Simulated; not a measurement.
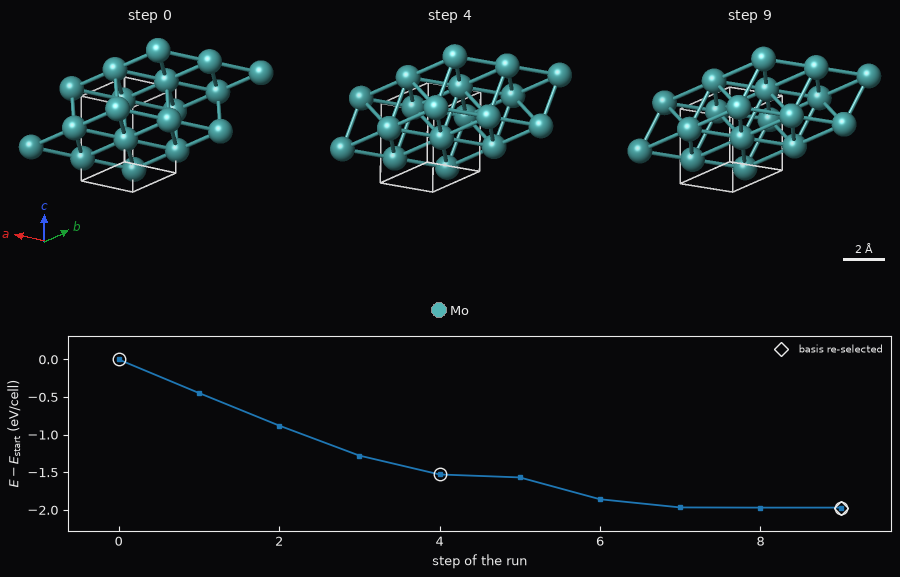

Frames of a relaxation of solid Mo (set up in P-1), marked on the history of the run. Style: ball-and-stick. Shown: the cell of the calculation, repeated 2 × 3 × 1 with one cell outlined, from a free direction.

Case: all atoms moved at random, sigma 0.05 Å for each component; relaxed back.

Method: DFT r2SCAN, scalar-relativistic, plane waves, PAW.

The input:
```yaml
crystal:
  lattice:
    - [2.7488179299, 0.0, 0.0]
    - [-1.374408965, 2.3805461577, 0.0]
    - [0.0, 0.0, 5.0678010884]
  atoms:
    - { symbol: Mo, position: [-0.0099315631, 0.0181489307, 0.2648689336] }
    - { symbol: Mo, position: [0.0099315631, -0.0181489307, 0.7351310664] }
basis:
  ecutwfc: 500
kpoints:
  mp_grid: { grid: [12, 12, 8] }
hamiltonian:
  xc: r2scan
scf:
  occupations: { method: gaussian, width: 0.15 }
output:
  forces: true
  stress: true
  eigenvalues: true
relax:
  adjacent_minimum: "off"
  f_tol: 0.01
  max_steps: 80
  cell: { stress_tol: 0.1 }
```

Launched with:
```bash
dft run input.yaml --threads 2 --pin off --max-ram 5120MiB --backend cpu --events-out ev --progress --plain --runs-dir out
```

Q: Describe the path.

A: The energy falls by 1.968 eV per cell of the calculation in 8 accepted moves (9 points after the start). Largest force component: 1.4 eV/Å at the start, 0.00063 eV/Å at the end. The pressure goes from 1.99 to 0.04 GPa. At 1 point the geometry stayed and the basis and grid were re-selected for the new cell (energy shift of 0.3 meV per cell of the calculation at most each time). The largest moves relative to the cell, 0.72 Å, are those of Mo1 and Mo2. Mo1 goes along +b. The volume changes by −5.7 %, with a 2.749 → 2.726 Å (−0.8 %), b 2.749 → 3.149 Å (+14.5 %), c 5.068 → 4.462 Å (−12.0 %), γ 120.0° → 125.3°. Among the contacts that change: Mo1–Mo2 3.753 → 2.731 Å, Mo1–Mo2 (another image) 3.543 → 2.730 Å, Mo1–Mo2 (another image) 3.828 → 3.151 Å, Mo1–Mo1 2.749 → 3.149 Å. New near contacts form, among them: Mo1–Mo2 (3.54 → 2.73 Å), Mo1–Mo2 (3.75 → 2.73 Å). Within 0.06 Å the space group is C2/m at the start and Im-3m at the end; at a tighter tolerance it can be lower. Cost: 3.5 min on 2 threads of Arm Neoverse V2, with other jobs on the host, peak memory 0.73 GiB. Energy changes below include the shifts from bases selected anew. From step 0 to 4: Mo atoms move most (0.79 Å), volume −3.3 %, energy −1.528 eV per cell of the calculation. From step 4 to 9: Mo atoms move most (0.14 Å), volume −2.5 %, energy −0.440 eV per cell of the calculation.

```csv
step,"E − E(0), meV/atom","largest force component, eV/Å","pressure, GPa","volume, Å³/atom",note
0,0.00,1.3725,1.99,16.581,
1,-222.41,0.9697,0.91,16.337,
2,-439.00,0.7037,1.20,16.060,
3,-638.42,0.8862,-2.31,16.037,
4,-763.91,0.9187,-2.56,16.036,
5,-783.55,0.6084,-9.36,16.444,
6,-928.57,0.3380,-4.15,15.934,
7,-982.87,0.0185,2.66,15.486,
8,-984.18,0.0006,0.05,15.631,
9,-984.03,0.0006,0.04,15.631,"same geometry, new basis"
```
